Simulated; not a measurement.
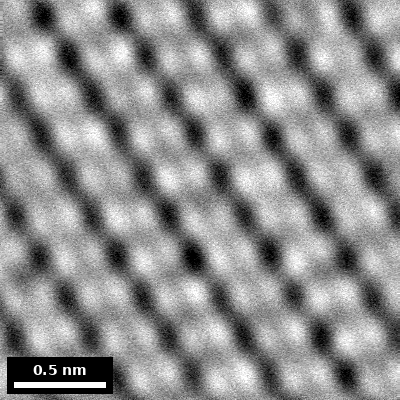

HRTEM-like image of CrF3 (R-3c, No. 167) along [100]. Simulated in the weak-phase-object approximation with neutral-atom potentials: 300 kV, Cs = 0.50 mm, defocus −376 Å (negative is underfocus), defocus spread 30 Å, aperture 0.61 1/Å. Shot noise, a slight drift and the speckle of an amorphous layer were added. Structure used: a calculation's starting geometry.

> Do the atom columns appear dark or bright, and why?

Dark. With positive Cs and underfocus sin χ is negative over the pass band, so the strongest columns (Cr) come out darker than the background.

> What point resolution do these settings give, and which lattice spacings pass?

About 1.6 Å (0.66 |Cs|^(1/4) λ^(3/4) with λ = 0.0197 Å). The spacings that carry visible contrast are {012} at 3.55 Å, {104} at 2.60 Å, {006} at 2.21 Å, {202} at 2.01 Å, {024} at 1.78 Å. Columns 1.11 Å apart are closer than that and merge.

Timing: the run behind this (8 atoms in its input) took 7.2 s of wall time on 2 threads (processor not recorded). The program was a development build.
